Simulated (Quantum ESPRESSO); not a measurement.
# Energy of Zn along an even scaling of the cell

System: Zn (P6₃/mmc, 2 atoms in the cell).
Method: Kohn-Sham DFT of a periodic cell, r2SCAN, SG15 PBE 1.2, no spin polarisation (Quantum ESPRESSO 7.5).

The 7 runs differ only in the geometry, by an even scaling of the cell at fixed fractional positions. The structure derives from an entry of the Crystallography Open Database.

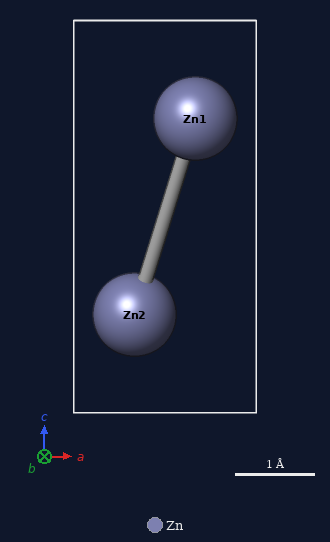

Figure 1. The structure of run 4 (ball-and-stick view of the cell of the calculation, along the b axis; atoms are numbered from 1 in the order of the input). An atom can appear more than once, as a periodic image.

## Input of run 4
```
&CONTROL
  calculation = 'scf'
  prefix = 'pwscf'
  outdir = './tmp'
  pseudo_dir = './pseudo'
  tprnfor = .true.
  tstress = .true.
  disk_io = 'nowf'
/
&SYSTEM
  ibrav = 0
  nat = 2
  ntyp = 1
  ecutwfc = 70
  nbnd = 28
  input_dft = 'r2scan'
  occupations = 'smearing'
  smearing = 'fd'
  degauss = 0.00367493
  nosym = .true.
  nr1 = 36
  nr2 = 36
  nr3 = 60
/
&ELECTRONS
  conv_thr = 1d-08
  electron_maxstep = 120
  mixing_beta = 0.5
/
ATOMIC_SPECIES
Zn    65.3800 Zn_ONCV_PBE-1.2.upf
CELL_PARAMETERS angstrom
   2.6700000000    0.0000000000    0.0000000000
  -1.3350000000    2.3122878281    0.0000000000
   0.0000000000    0.0000000000    4.9660000000
ATOMIC_POSITIONS crystal
Zn     0.6666666667    0.3333333333    0.7500000000
Zn     0.3333333333    0.6666666667    0.2500000000
K_POINTS automatic
7 7 4 0 0 0
```

Command:
```bash
OMP_NUM_THREADS=1 mpirun -n 2 pw.x -nk 2 -in pw.in > pw.out
```

Run 3 differs from it as follows:
```diff
-   2.6700000000    0.0000000000    0.0000000000
-  -1.3350000000    2.3122878281    0.0000000000
-   0.0000000000    0.0000000000    4.9660000000
+   2.6520799970    0.0000000000    0.0000000000
+  -1.3260399985    2.2967686502    0.0000000000
+   0.0000000000    0.0000000000    4.9326701367
```

## Results, with one run withheld

| run | volume per atom (Å³) | free energy per atom, from the lowest run given (meV) | pressure (GPa) |
| --- | --- | --- | --- |
| 1 | 14.410 | 0.00 | 0.67 |
| 2 | 14.716 | 0.23 | −1.19 |
| 3 | 15.023 | ? | ? |
| 4 | 15.330 | 10.38 | −4.28 |
| 5 | 15.636 | 19.53 | −5.53 |
| 6 | 15.943 | 30.93 | −6.64 |
| 7 | 16.249 | 44.34 | −7.60 |

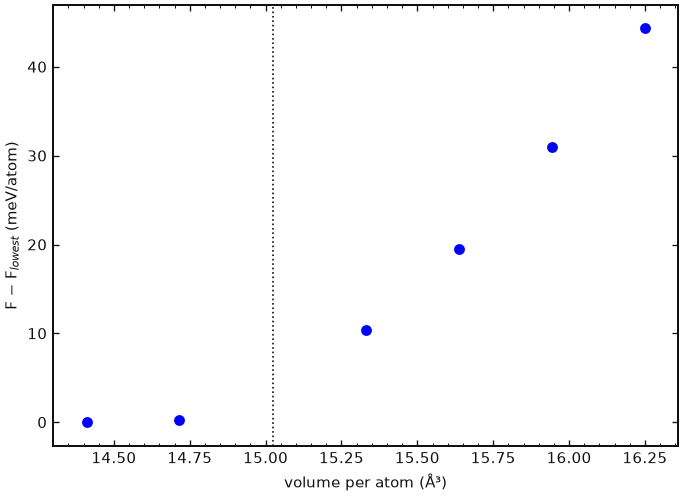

Figure 2. Free energy per atom of the runs given; the dotted line marks run 3.

What should run 3 give?

A cubic polynomial in V^(−2/3) (the Birch–Murnaghan form), fitted to the 6 runs given, misses them by at most 0.02 meV per atom. With x = V^(−2/3) − 0.16185 Å⁻², it reads F = 11.116 − 3778.4 x + 3.0503e+05 x² + 1.0836e+06 x³ (meV per atom). At run 3 it gives 3.83 meV per atom, and the run itself gives 3.83. The slope of the fit gives a pressure −dF/dV of −2.68 GPa there, and the run prints −2.84 GPa. The two needn't agree exactly: the fit is approximate, and the printed stress carries an error of its own. The fit has its minimum at 14.542 Å³ per atom, where V d²F/dV² gives 89.5 GPa. Cell shape and fractional positions are held, so this is the stiffness under even scaling; the relaxed bulk modulus wasn't computed.

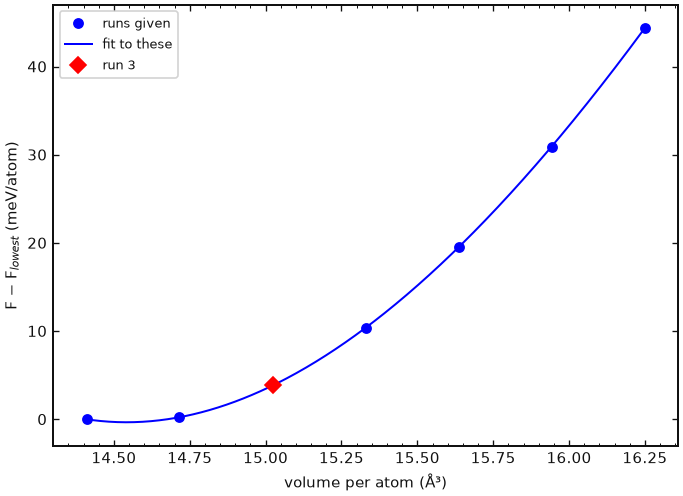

Figure 3. The fit and the withheld run.

## Some lines of the output (run 3)
```
[...]
     total energy              =    -800.77973436 Ry
     total energy              =    -800.80188604 Ry
     total energy              =    -800.81632300 Ry
     total energy              =    -800.81842684 Ry
     total energy              =    -800.81855740 Ry
     total energy              =    -800.81856855 Ry
     total energy              =    -800.81856953 Ry
     total energy              =    -800.81856969 Ry
     total energy              =    -800.81856968 Ry
     the Fermi energy is    15.8265 ev
!    total energy              =    -800.81856969 Ry
     The total energy is F=E-TS. E is the sum of the following terms:
     Computing stress (Cartesian axis) and pressure
          total   stress  (Ry/bohr**3)                   (kbar)     P=      -28.36
```

Notes: Further notes kept with the run: potentials made for another functional. Notes on the run: SCF correction compared to forces is large. Points of doubt noted for this run: coarse mesh; potentials made for another functional.

Timing: 7 timed runs behind this (r2SCAN single point; inputs of 2 atoms) took 3.1 to 3.6 min of wall time each (median 3.3 min), on 2 MPI ranks of Arm Neoverse V2. The hosts were shared, so the times are rough.
